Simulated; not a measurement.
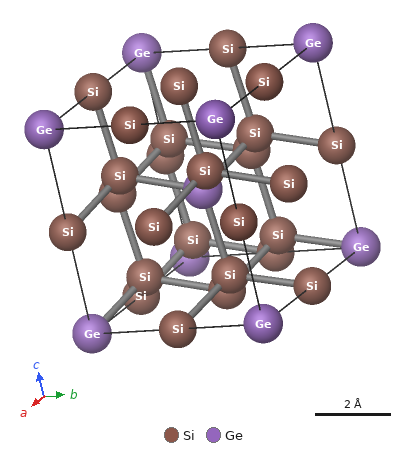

Starting structure of solid Si$_{7}$Ge (set up in P1). The picture is a ball-and-stick view of the reduced cell, seen slightly off an axis. Lengths and directions refer to the drawn axes.

Case: cell sheared at random, sigma 0.01, atoms nudged by 0.01 Å; relaxed back.

These are results of an electronic-structure code, DFT r2SCAN, scalar-relativistic, plane waves, PAW, not measurements.

Input
```yaml
crystal:
  lattice:
    - [-5.3513135046, 0.0687827237, -5.4443700715]
    - [0.0304304955, -5.3637741108, -5.4060178433]
    - [-5.4582799265, -5.509092761, 0.1757491456]
  atoms:
    - { symbol: Si, position: [0.3759290125, 0.37407499, 0.3711501201] }
    - { symbol: Si, position: [0.8756674945, 0.8719063532, 0.8724589924] }
    - { symbol: Si, position: [-0.0005122628, 0.4992496318, 0.0010926582] }
    - { symbol: Si, position: [0.5002459098, 0.0004827219, 0.4995320876] }
    - { symbol: Si, position: [0.0025756314, -0.0016815846, 0.4999842981] }
    - { symbol: Si, position: [0.4994022403, 0.5032180281, -0.000385661] }
    - { symbol: Si, position: [0.4994916352, -0.0014580371, 0.0008281327] }
    - { symbol: Si, position: [-0.0022755172, 0.4999958198, 0.5006529202] }
    - { symbol: Si, position: [0.8763632082, 0.3752839095, 0.3714641617] }
    - { symbol: Si, position: [0.3774091869, 0.8752765774, 0.8761413548] }
    - { symbol: Si, position: [0.3732965496, 0.3722038033, 0.8803121425] }
    - { symbol: Si, position: [0.8743118381, 0.8724232121, 0.3773021658] }
    - { symbol: Si, position: [0.3737584566, 0.8762611921, 0.3769227002] }
    - { symbol: Si, position: [0.8741667538, 0.3837756255, 0.8715802137] }
    - { symbol: Ge, position: [0.4993378285, 0.4984566708, 0.5030224484] }
    - { symbol: Ge, position: [1.0008320347, 1.000531086, -0.0020587354] }
basis:
  ecutwfc: 500
kpoints:
  mp_grid: { grid: [4, 4, 4] }
hamiltonian:
  xc: r2scan
scf:
  occupations: { method: gaussian, width: 0.05 }
output:
  forces: true
  stress: true
  eigenvalues: true
relax:
  adjacent_minimum: "off"
  f_tol: 0.01
  max_steps: 80
  cell: { stress_tol: 0.1 }
```

Command:
```bash
dft run input.yaml --threads 2 --pin off --max-ram 5120MiB --backend cpu --events-out ev --progress --plain --runs-dir out
```

> Predict the outcome.

The atom that moves furthest relative to the cell is Si14 (0.035 Å along [3 0 −1]). By element the largest moves are Si 0.035 Å, Ge 0.019 Å. The volume changes by +0.1 %, with a 7.616 → 7.734 Å (+1.6 %), b 7.634 → 7.734 Å (+1.3 %), c 7.757 → 7.734 Å (−0.3 %), α 61.9° → 60.0°, β 61.2° → 60.0°, γ 60.2° → 60.0°. Near-neighbour distances that change, for instance: Si4–Si10 2.440 → 2.360 Å, Si12–Ge16 2.458 → 2.391 Å, Si3–Si14 2.300 → 2.360 Å, Si11–Ge15 2.445 → 2.391 Å. Bond angles that change, for instance: Si3–Si9–Ge15 112.1° → 109.0°, Si9–Ge15–Si11 112.2° → 109.5°, Si9–Si3–Si11 110.5° → 108.4°. The space group (tolerance 0.01 Å) goes from P1 (No. 1) to P-43m (No. 215). After 3 accepted moves (4 points after the start) the energy has fallen by 17.6 meV per atom. Largest force component: 0.61 eV/Å at the start, 0.0016 eV/Å at the end. Pressure: 0.30 GPa at the start and 0.00 GPa at the end. The SCF was repeated once at an unchanged geometry on a basis and grid sized afresh for the cell, which shifted the energy by less than 0.05 meV per atom at most.

The end point in the same view:

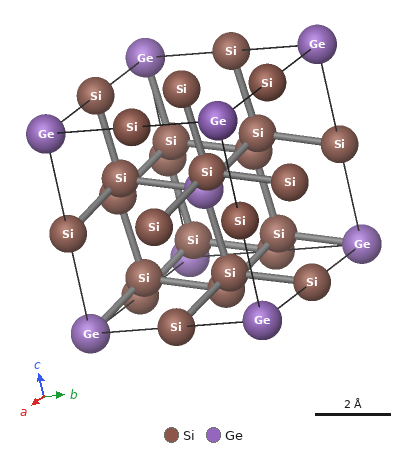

The r2SCAN cell relaxation behind this (16 atoms in its input) took 5.9 min (wall time) on 2 threads of Arm Neoverse V2, with a peak memory of 1.6 GiB. The host was shared with other jobs. The program was a development build.
